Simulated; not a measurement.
Take the following structure.

```xyz
3
Lattice="3.7030 0.0000 0.0000 -1.8515 3.2069 0.0000 0.0000 0.0000 17.3824" Properties=species:S:1:pos:R:3 pbc="T T T"
Te    0.0000    2.1379    6.8979
Te    0.0000    2.1379   10.4845
W     0.0000    0.0000    8.6912
```

**Say what kind of structure these coordinates give.**

This is Te2W. There are 3 atoms in the cell: 2 Te, 1 W. Te is coordinated by three W in a trigonal pyramidal arrangement at 2.79 Å. The neighbours of W are six Te in a trigonal prismatic arrangement at 2.79 Å. The contacts within bonding distance build Te2W layers parallel to (001).

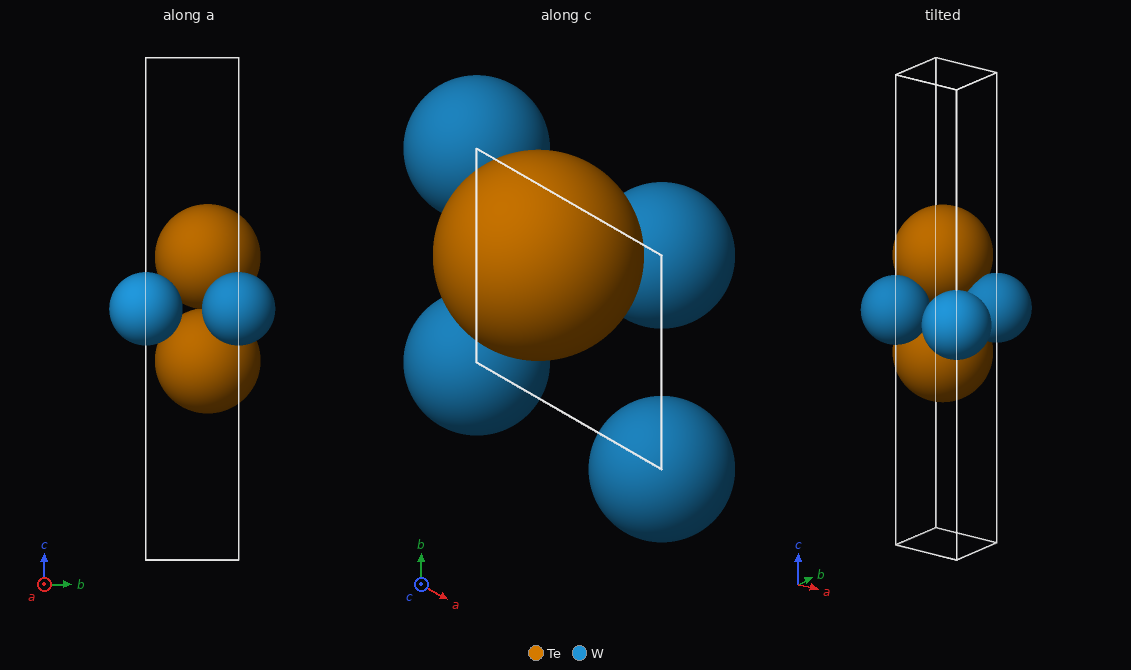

Space-filling representation of a periodic structure, projected along the a axis, along the c axis and slightly off an axis. The parallelepiped is the simulation cell.

Its origin is a structure listed in the Materials Project. The cell was then strained or its atoms displaced on purpose. It was run through an electronic-structure code as a DFT input.

At this level of theory the cell isn't at rest (forces up to 0.8 eV/Å), so its distances can differ from those at equilibrium, the more so the softer the solid.

Cost: the PBEsol single point behind this (3 atoms in its input) took 6.1 s of wall time on one thread of Intel Xeon at 2.5 GHz (Skylake/Cascade Lake), with a peak memory of 0.38 GiB. The host was shared with other jobs. The program was a development build.
